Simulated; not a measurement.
La2O3: phonon calculation (part 2 of 3)

The same run, continued: La2O3 (5 atoms in the cell); DFT PBEsol, scalar-relativistic, plane waves, PAW, no spin polarisation; cutoff 420 eV, 4×4×9 k-mesh, Gaussian smearing of 0.05 eV. The structure derives from an entry of the Crystallography Open Database. It belongs to a series of runs on one base structure; here: phonons by finite displacements.

Geometry of the input (Å; fractional positions):
```
6.3019  0.0000  0.0000
-3.1509  5.4576  0.0000
0.0000  0.0000  3.2522
La 0.3333  0.6667  0.5000
La 0.6667  0.3333  0.5000
O  0.5000  0.5000  0.0000
O  0.5000  0.0000  0.0000
O  0.0000  0.5000  0.0000
```

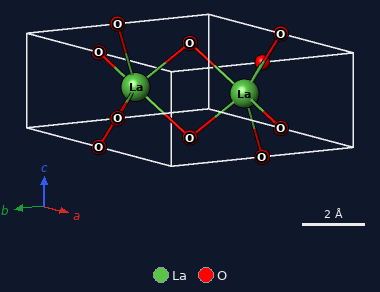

Figure 1. The input geometry (ball-and-stick view of the cell of the calculation, seen at an oblique angle).

The program's output, continued
```
  k-point 0: bands = ["-24.4711", "-24.3985", "-24.3985", "-24.3985", "-24.3241", "-24.3241", "-24.3241", "-24.2478", "-24.1857", "-24.1857", ... 59 levels left out ..., "-8.0567", "-8.0567", "-8.0567", "-8.0567", "-8.0567", "-8.0053", "-8.0053", "-7.9243", "-7.9243", "-7.9243", "-7.6636", "-7.6636", "-7.6636", "-7.6636", "-7.6636", "-7.6636", "-7.6348", "-7.6348", "-7.6348", "-7.6348", "-7.6214", "-7.6214", "-7.6214", "-7.6214", "-7.5704", "-7.5704", "-7.5704", "-7.5704", "-7.5704",
      "-7.5704", "-7.1955", "-7.1312", "-7.1312", "-7.1312", "-7.0796", "-7.0796", "-7.0796", "-7.0092", "-7.0092", "-7.0092", "-7.0092", "-7.0092", "-7.0092", "-6.9583", "-6.9583", "-6.9583", "-6.8311", "-6.6868", "-6.6868", "-6.6868", "-6.4660", "-6.4660", "-6.4660", "-6.4660", "-6.4660", "-6.4660", "-6.1708", "-6.1708", "-6.1708", "-6.0992", "-6.0992", "-6.0841", "-6.0841", "2.6939", "3.2331", "3.2331", "3.2331", "3.2331", "3.2810",
      "3.2810", "3.2810", "3.3144", "3.3144", "3.3144", "3.3144", "3.3144", "3.3144", "3.4621", "3.4621", "3.4621", "3.4621", "3.4621", "3.4621", "3.4976", "3.4976", "3.4976", "3.4976", "3.4976", "3.4976", "3.7926", "3.7926", "3.7992", "3.7992", "3.7992", "3.8025", "3.8025", "3.8226", "3.8226", "3.8226", "3.8226", "3.8226", "3.8226", "3.9445", "3.9445", "3.9445", "3.9929", "3.9929", "4.0735", "4.0735",
      "4.0735", "4.2810", "4.2810", "4.2810", "4.2810", "4.2981", "4.2981", "4.2981", "4.3208", "4.3208", "4.3208", "4.5560", "4.5560", "4.5560", "4.5560", "4.5830", "4.5830", "4.5830", "4.5830", "4.5830", "4.5830", "4.7407", "4.7407", "4.7407", "4.7409", "4.7409", "4.7409", "4.7409", "4.7409", "4.7409", "4.8924", "4.8924", "4.8924", "4.9633", "4.9633", "4.9633", "4.9633", "4.9633", "4.9633", "4.9823",
      "4.9823", "5.0347", "5.0347", "5.0347", "5.1300", "5.1300", "5.1300", "5.1300", "5.1300", "5.1300", "5.1365", "5.1365", "5.1365", "5.1365", "5.1365", "5.1365", "5.2196", "5.4149", "5.4149", "5.5215", "5.5215", "5.5273", "7.4687", "8.5850", "8.5850", "8.5850", "9.4444", "9.4444", "9.4444", "9.4721", "9.5955", "9.5955", "9.9567", "9.9567", "10.0805", "10.0805", "10.0805", "10.0805", "10.0805", "10.0805",
      "10.2286", "10.2286", "10.2286", "10.2621", "10.2621", "10.2621", "10.2621", "10.2621", "10.2621", "10.3328", "10.3328"]
  k-point 1: bands = ["-24.4285", "-24.3578", "-24.3578", "-24.3578", "-24.3177", "-24.2855", "-24.2855", "-24.2855", "-24.2522", "-24.2522", ... 59 levels left out ..., "-8.2658", "-8.2658", "-8.2658", "-8.1068", "-8.1068", "-8.1068", "-8.0669", "-7.9509", "-7.9509", "-7.8721", "-7.8721", "-7.8721", "-7.8142", "-7.8142", "-7.8142", "-7.8078", "-7.8078", "-7.7391", "-7.7391", "-7.7391", "-7.7352", "-7.7352", "-7.7352", "-7.6081", "-7.6081", "-7.6081", "-7.5607", "-7.5607", "-7.5607",
      "-7.5152", "-7.5152", "-7.4568", "-7.4568", "-7.4568", "-7.2172", "-6.9413", "-6.9258", "-6.9258", "-6.9258", "-6.8745", "-6.8745", "-6.7221", "-6.7221", "-6.7221", "-6.5714", "-6.5714", "-6.5714", "-6.5449", "-6.5449", "-6.5449", "-6.4778", "-6.4365", "-6.4365", "-6.4365", "-6.3748", "-6.3748", "-6.3748", "-6.3558", "-6.3558", "-6.3558", "-6.3100", "-6.3100", "-5.8621", "2.8053", "2.8053", "3.0933", "3.0933", "3.0933", "3.2036",
      "3.2222", "3.2222", "3.2222", "3.3757", "3.3784", "3.3784", "3.3784", "3.5593", "3.5593", "3.5593", "3.6049", "3.6049", "3.6049", "3.6460", "3.6460", "3.6460", "3.6570", "3.6570", "3.6570", "3.6990", "3.6990", "3.6990", "3.7402", "3.7402", "3.7402", "3.8649", "3.8649", "3.8707", "3.8707", "3.8707", "3.8868", "3.8868", "4.0429", "4.0429", "4.0444", "4.0444", "4.1460", "4.1460", "4.1460", "4.2118",
      "4.2118", "4.2118", "4.2205", "4.2205", "4.2205", "4.2465", "4.2465", "4.2465", "4.2512", "4.2512", "4.2512", "4.3390", "4.3715", "4.3715", "4.4617", "4.4617", "4.4893", "4.5767", "4.5767", "4.5767", "4.7025", "4.7025", "4.7025", "4.7087", "4.7087", "4.7200", "4.7200", "4.7200", "4.7222", "4.7222", "4.7411", "4.7411", "4.7411", "4.8534", "4.8534", "4.8534", "4.9081", "4.9081", "4.9081", "4.9570",
      "4.9570", "4.9570", "5.0132", "5.0132", "5.0132", "5.0524", "5.0524", "5.0524", "5.0814", "5.0814", "5.0814", "5.2010", "5.2527", "5.2527", "5.2527", "5.2638", "5.3211", "5.3211", "5.3211", "5.3807", "5.6195", "6.0059", "7.8385", "8.7038", "8.8527", "8.8527", "8.8527", "9.4937", "9.4937", "9.4937", "9.5983", "9.5983", "9.5983", "9.6566", "9.9452", "9.9452", "9.9452", "10.0431", "10.0597", "10.0597",
      "10.1801", "10.2640", "10.2640", "10.3015", "10.3015", "10.3015", "10.3359", "10.3359", "10.3359", "10.3870", "10.3870"]
  k-point 2: bands = ["-24.4435", "-24.4435", "-24.3985", "-24.3985", "-24.3241", "-24.3241", "-24.2772", "-24.2772", "-24.1633", "-24.1633", ... 59 levels left out ..., "-8.0906", "-8.0906", "-8.0906", "-7.9655", "-7.9655", "-7.9055", "-7.9055", "-7.8110", "-7.8110", "-7.8109", "-7.8109", "-7.6738", "-7.6738", "-7.6738", "-7.6738", "-7.6555", "-7.6555", "-7.6549", "-7.6549", "-7.6311", "-7.6311", "-7.5902", "-7.5902", "-7.5896", "-7.5896", "-7.5550", "-7.5550", "-7.5550", "-7.5550",
      "-7.3627", "-7.3627", "-7.3626", "-7.3626", "-7.1838", "-7.1838", "-7.1518", "-7.1518", "-7.0796", "-7.0796", "-6.9898", "-6.9898", "-6.9898", "-6.9898", "-6.9583", "-6.9583", "-6.8804", "-6.8804", "-6.6333", "-6.6333", "-6.4770", "-6.4770", "-6.4770", "-6.4770", "-6.3073", "-6.3073", "-6.2207", "-6.2207", "-6.2207", "-6.2207", "-6.1887", "-6.1887", "-6.1342", "-6.1342", "2.9336", "2.9336", "3.1676", "3.1676", "3.1676", "3.1676",
      "3.2772", "3.2772", "3.2772", "3.2772", "3.3263", "3.3263", "3.3378", "3.3378", "3.3379", "3.3379", "3.4692", "3.4692", "3.4692", "3.4692", "3.6486", "3.6486", "3.6486", "3.6486", "3.6772", "3.6772", "3.6772", "3.6772", "3.7985", "3.7985", "3.8008", "3.8008", "3.8099", "3.8099", "3.8756", "3.8756", "3.8759", "3.8759", "3.9095", "3.9095", "3.9962", "3.9962", "4.0418", "4.0418", "4.0420", "4.0420",
      "4.0942", "4.0942", "4.1083", "4.1083", "4.2161", "4.2161", "4.2162", "4.2162", "4.3228", "4.3228", "4.3612", "4.3612", "4.6286", "4.6286", "4.6384", "4.6384", "4.6384", "4.6384", "4.6489", "4.6489", "4.6490", "4.6490", "4.7498", "4.7498", "4.7501", "4.7501", "4.7954", "4.7954", "4.8134", "4.8134", "4.8134", "4.8134", "4.8203", "4.8203", "4.8203", "4.8203", "4.8915", "4.8915", "4.9578", "4.9578",
      "4.9849", "4.9849", "5.0655", "5.0655", "5.1411", "5.1411", "5.1411", "5.1411", "5.1665", "5.1665", "5.1665", "5.1665", "5.2742", "5.2742", "5.3505", "5.3505", "5.3505", "5.3505", "5.3724", "5.3724", "5.3724", "5.3724", "7.8910", "7.8910", "8.5655", "8.5655", "9.5105", "9.5105", "9.7659", "9.7659", "9.7865", "9.7865", "9.7865", "9.7865", "9.9216", "9.9216", "10.0586", "10.0586", "10.0586", "10.0586",
      "10.0966", "10.0966", "10.1192", "10.1192", "10.2791", "10.2791", "10.2791", "10.2791", "10.3129", "10.3129", "10.3129"]
  k-point 3: bands = ["-24.4017", "-24.4017", "-24.3578", "-24.3578", "-24.2928", "-24.2928", "-24.2855", "-24.2855", "-24.2522", "-24.2522", ... 59 levels left out ..., "-8.2480", "-8.1793", "-8.1793", "-8.1384", "-8.1384", "-8.0816", "-8.0815", "-7.9608", "-7.9608", "-7.9122", "-7.9122", "-7.8828", "-7.8828", "-7.8545", "-7.8545", "-7.8505", "-7.8505", "-7.7726", "-7.7725", "-7.7688", "-7.7688", "-7.7175", "-7.7175", "-7.6341", "-7.6340", "-7.5990", "-7.5990", "-7.5435", "-7.5435",
      "-7.4853", "-7.4853", "-7.4413", "-7.4413", "-7.3557", "-7.3557", "-6.9394", "-6.9394", "-6.8991", "-6.8991", "-6.7902", "-6.7902", "-6.7249", "-6.7249", "-6.7068", "-6.7068", "-6.5956", "-6.5956", "-6.5178", "-6.5178", "-6.4024", "-6.4024", "-6.4019", "-6.4019", "-6.3897", "-6.3897", "-6.3737", "-6.3737", "-6.3416", "-6.3416", "-6.3333", "-6.3333", "-6.1939", "-6.1939", "2.9337", "2.9338", "3.1018", "3.1018", "3.1269", "3.1269",
      "3.2305", "3.2305", "3.3210", "3.3210", "3.3931", "3.3931", "3.4113", "3.4113", "3.4661", "3.4662", "3.4692", "3.4692", "3.5076", "3.5076", "3.5632", "3.5632", "3.5967", "3.5968", "3.7166", "3.7169", "3.7209", "3.7212", "3.7399", "3.7400", "3.8118", "3.8121", "3.8611", "3.8611", "3.9335", "3.9335", "3.9639", "3.9639", "4.1050", "4.1050", "4.1563", "4.1563", "4.1597", "4.1597", "4.1964", "4.1964",
      "4.2405", "4.2406", "4.2600", "4.2600", "4.2632", "4.2634", "4.2883", "4.2886", "4.2963", "4.2964", "4.3127", "4.3131", "4.3475", "4.3477", "4.4997", "4.4997", "4.5714", "4.5714", "4.5734", "4.5734", "4.5755", "4.5758", "4.6164", "4.6164", "4.6579", "4.6580", "4.7238", "4.7238", "4.7254", "4.7257", "4.7380", "4.7380", "4.7540", "4.7540", "4.7789", "4.7789", "4.7970", "4.7972", "4.8593", "4.8593",
      "4.9551", "4.9551", "5.0900", "5.0900", "5.1040", "5.1040", "5.1234", "5.1234", "5.1281", "5.1281", "5.2274", "5.2275", "5.2508", "5.2508", "5.2520", "5.2520", "5.3185", "5.3185", "5.4272", "5.4272", "5.6712", "5.6712", "8.2162", "8.2162", "8.8305", "8.8305", "9.0032", "9.0032", "9.4679", "9.4679", "9.6646", "9.6646", "9.8752", "9.8752", "9.9985", "9.9985", "10.0231", "10.0232", "10.1178", "10.1179",
      "10.1784", "10.1784", "10.1822", "10.1822", "10.2196", "10.2196", "10.2290", "10.2291", "10.2894", "10.2894", "10.3311"]
--- Phonons: 4 displaced members + reference (amplitude 0.0025 Å, Σ member SCF iterations 33) ---
  symmetry images taken by strict's conditions (phonons.symmetry_images: auto; settled by no image being taken that strict refuses)
  ASR residual: 5.581e-4 → 0.000e0 eV/Å²; symmetrization residual: 2.671e-4 eV/Å²
  largest component of a force at the reference: 4.1e-4 eV/Å
  ASR residual per site (eV/Å²): 4.68e-4 4.68e-4 4.77e-4 5.58e-4 4.77e-4
  Γ frequencies (cm⁻¹): 0.00 0.00 0.00 72.29 143.34 196.53 202.02 202.02 227.82 227.82 253.78 253.78 299.46 299.46 564.98
  Unit cell's response to a homogeneous field, on a k mesh of 4×4×9: 2 representative field directions (Σ response iterations 16)
  ε∞ (high-frequency dielectric tensor):
        3.436637    -0.000000     0.000000
       -0.000000     3.436637    -0.000000
        0.000000    -0.000000     4.328300
  ε⁰ (static dielectric tensor): not given — the deck does not say what the cell's rigid motions are, and on a molecule in a box or a wire the rigid rotations would enter the sum over the modes at Γ. For a crystal or a slab, whose only rigid motions are the translations, set phonons.rigid_motions: translations.
  Born effective charges Z* (e; rows j = field, columns β = displacement):
    site 0:
         3.50606   -0.00000    0.00000
        -0.00000    3.50606   -0.00000
         0.00000    0.00000    4.99017
    site 1:
         3.50606   -0.00000    0.00000
        -0.00000    3.50606   -0.00000
         0.00000    0.00000    4.99017
    site 2:
        -3.10297    1.32604    0.00042
         1.32604   -1.57178   -0.00024
         0.00022   -0.00012   -3.32678
    site 3:
        -0.80619   -0.00000    0.00000
        -0.00000   -3.86856    0.00048
         0.00000    0.00025   -3.32678
    site 4:
        -3.10297   -1.32604   -0.00042
        -1.32604   -1.57178   -0.00024
        -0.00022   -0.00012   -3.32678
  Z* charge neutrality: 2.244e-5 e pre-enforcement
  k-mesh period / interband length: 25.2 Å / 1.22 Å = 20.63 at k = (0.0000, 0.0000, 0.0000), direct gap 1.941 eV — 14 or more, which is no proof of convergence
  optical modes at Γ without the LO–TO term, one row a degenerate level:
      ω (cm⁻¹)  modes    IR ((D/Å)²/amu)
         72.29      1             0.0000
        143.34      1             0.0000
        196.53      1            56.1503
        202.02      2             0.0000
        227.82      2             0.0005
        253.78      2            69.4000
        299.46      2             6.3203
        564.98      1             0.0000
  optical modes at Γ + LO–TO along q̂ = [1.0000, 0.0000, 0.0000]:
      ω (cm⁻¹)  modes    IR ((D/Å)²/amu)
         72.29      1             0.0000
        143.34      1             0.0000
        196.53      1            56.1503
        202.02      2             0.0000
        227.82      1             0.0003
        227.82      1             0.0000
        253.78      1            34.7000
        295.48      1             0.0516
        299.46      1             3.1601
        526.16      1            37.8088
        564.98      1             0.0000
  optical modes at Γ + LO–TO along q̂ = [0.0000, 1.0000, 0.0000]:
      ω (cm⁻¹)  modes    IR ((D/Å)²/amu)
         72.29      1             0.0000
        143.34      1             0.0000
        196.53      1            56.1503
        202.02      2             0.0000
        227.82      1             0.0003
        227.82      1             0.0000
        253.78      1            34.7000
        295.48      1             0.0516
        299.46      1             3.1601
        526.16      1            37.8088
        564.98      1             0.0000
  optical modes at Γ + LO–TO along q̂ = [0.0000, 0.0000, 1.0000]:
      ω (cm⁻¹)  modes    IR ((D/Å)²/amu)
         72.29      1             0.0000
        143.34      1             0.0000
        202.02      2             0.0000
        227.82      2             0.0005
        253.78      2            69.4000
        299.46      2             6.3203
        534.78      1            56.1499
        564.98      1             0.0004
  density of states and harmonic sums: on the 12×12×21 q-mesh, interpolated from the force constants of a 2×2×3 supercell (with the dipole–dipole term)
  largest difference from the sums on the solved wave vectors: F 3.66e-2 eV, S 5.84e-5 and C_V 2.12e-5 eV/K
  zero-point energy: 0.217107 eV/cell   skipped modes (ω ≤ 0): 3   left out of the sums: 6.61e-5 of the cell's modes: C_V's classical limit lies that fraction below 3 k_B per atom; for a crystal, a wire or a layer, F and S can be off by more, and a phonons.interpolated_qmesh denser along its periods is the remedy for the sampling
```

File phthermo.tsv
```
# format = dft-phthermo/1
# interpolated_qmesh = 12 12 21
# force_constants_supercell = 2 2 3
# non_analytic_term = included (the dipole-dipole term of the run's Born effective charges and high-frequency dielectric tensor (where they are solved with the displacements' responses and are means over more operations than the force constants, of those that the k mesh gives, averaged as the force constants are; where they are of points inside a basis, what they differ from the k mesh's own by stays in what lies between the sampled wave vectors) is in the interpolated dynamical matrix, and no dipole-quadrupole or higher term is, so what lies between sampled wave vectors stays as converged as the mesh, the term itself as its tensors are in theirs, and near GAMMA the transverse optical and acoustic branches of a crystal with a site that is no centre of inversion can stay off; a row of a path at GAMMA holds the limit along its piece of the path (the whole path, where it does not jump; a piece that never leaves GAMMA stands at zero macroscopic field), a row of a mesh at GAMMA stands at zero macroscopic field with that point's weight, and on a cell with vacuum the term is the periodic stack's, or with phonons.isolated the sheet's or wire's own, and can move a branch further from a solve)
# zero_point_energy_ev = 2.1710705693e-1
# n_skipped_modes = 3
# share_of_modes_left_out = 6.6137566138e-5
# rigid_motions_known_by = geometry
# t_k	f_vib_ev	s_ev_per_k	c_v_ev_per_k
0.0000	2.1710705693e-1	0.0000000000e0	0.0000000000e0
100.0000	2.0071892054e-1	4.3478121454e-4	6.2424245411e-4
200.0000	1.2753295782e-1	1.0071826576e-3	1.0046917280e-3
300.0000	3.9161880278e-3	1.4449225648e-3	1.1429015151e-3
400.0000	-1.5814573852e-1	1.7829877197e-3	1.2028764680e-3
500.0000	-3.5049505328e-1	2.0550180525e-3	1.2333393717e-3
600.0000	-5.6764125354e-1	2.2815519759e-3	1.2507005829e-3
700.0000	-8.0571462078e-1	2.4752176112e-3	1.2614647610e-3
800.0000	-1.0618634124e0	2.6441574878e-3	1.2685750890e-3
900.0000	-1.3339071471e0	2.7938755329e-3	1.2735077467e-3
1000.0000	-1.6201280979e0	2.9282467458e-3	1.2770654180e-3
```

The PBEsol phonon run behind this took 6.9 min (wall time) on 4 threads of Intel Xeon Platinum 8259CL (Skylake/Cascade Lake), with a peak memory of 7 GiB. Command: `dft run input.yaml --threads 4 --pin off --max-ram 8192MiB --backend cpu --events-out ev --progress --plain --runs-dir out`. The host was shared, and the program was a development build.
